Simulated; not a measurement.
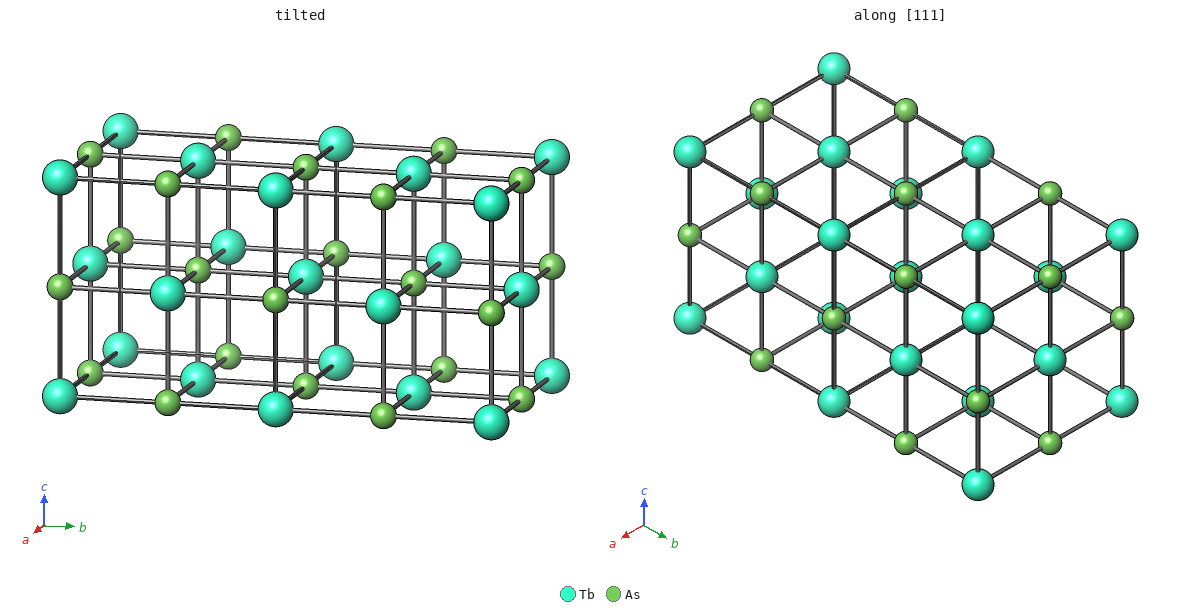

Crystal structure, ball-and-stick style, seen slightly off an axis and along [111]. A 1×2×1 array of cells is drawn; the conventional unit cell has the solid edges.

What is this?

The stoichiometry is TbAs. Its lattice is face-centred cubic, its space group Fm-3m (No. 225). The prototype is rock salt (NaCl type). Cell content: 4 Tb, 4 As, that is 4 formula units. Each Tb has six As in an octahedral arrangement. Each As atom has six Tb in an octahedral arrangement around it. The bonds build a three-dimensional framework.

The structure was taken from a structure as deposited in the Crystallography Open Database. Earlier steps of the study may have refined or changed the cell and positions. The program was used for an electronic-structure calculation on it.

Time and hardware: the run behind this (4 atoms in its input) needed 3.9 min of wall time on 2 threads (processor not recorded). The program was a development build.
